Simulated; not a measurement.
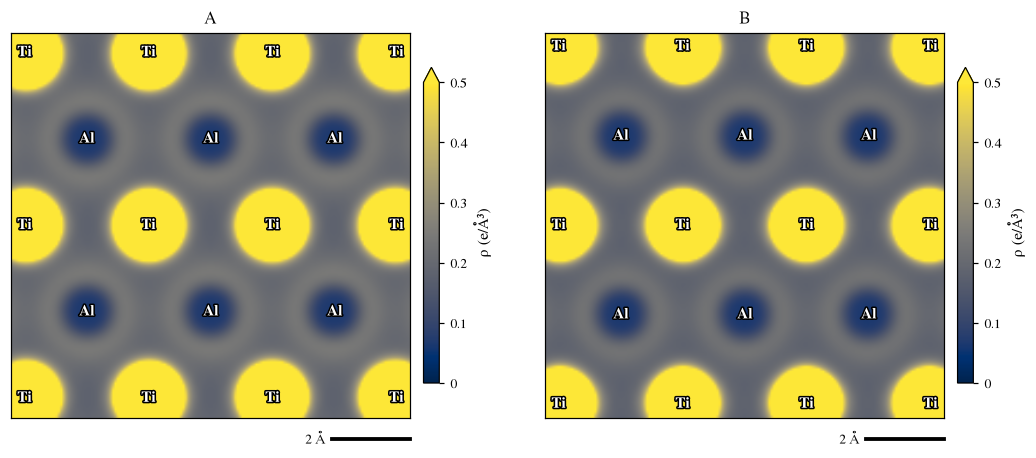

TiAl. The valence electron density of two cells that differ in size and shape, on the (110) plane of each (indices in the axes of the calculation cell), at one length scale and on one colour scale; one has 15.0 and the other 16.3 Å³ an atom.

Level of theory: DFT PBEsol, scalar-relativistic, plane waves, PAW.

The density is the valence pseudo-density of a PAW calculation; it isn't the true density close to the nuclei.

The larger cell:

```xyz
2
Lattice="3.0405 0.0000 0.0000 0.0000 3.3877 0.0000 0.0000 0.0000 3.1564" Properties=species:S:1:pos:R:3 pbc="T T T"
Ti    0.0000    0.0000    0.0000
Al    1.5203    1.6939    1.5782
```

The smaller cell: a = 2.809 Å, b = 3.388 Å, c = 3.156 Å, α = 90.00°, β = 90.00°, γ = 90.00°.

Q: Which panel shows the smaller cell, and what does the compression change?

A: Panel A is the smaller cell, by 8 % in volume. From the larger cell to the smaller, the shortest Ti–Al contact goes from 2.77 to 2.71 Å, and the density at its midpoint from 0.2 to 0.22 e/Å³; the pressure goes from −3.6 to 7 GPa.

Of two timed runs behind this (PBEsol single point; inputs of 2 atoms), the shorter took 15 s of wall time and the longer 16 s, on one thread of Arm Neoverse V2. The hosts were shared, so the times are rough. The program was a development build.
